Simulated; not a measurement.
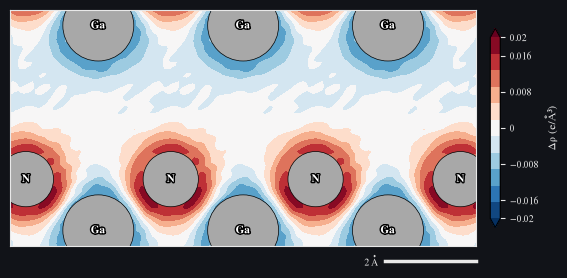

GaN. Difference of the valence pseudo-densities of two functionals at the same geometry, on the (011̄) plane of the calculation cell: one of BPBE and r2SCAN less the other.

Both computed with an electronic-structure code (plane waves, PAW), on the same k-point mesh. Grey discs cover the atomic cores.

**Which was subtracted from which, and what does the map show?**

It is r2SCAN less BPBE. Against BPBE, r2SCAN gives less density around Ga (−0.007 e/Å³ on average at 1.0 Å from the nucleus) and more density around N (+0.013 e/Å³ on average at 0.8 Å from the nucleus).

Run times: of two timed runs behind this, the shorter took 0.93 s of wall time and the longer 2 s, on 2 threads of Intel Xeon Platinum 8375C (Ice Lake). Shared hosts; development build.
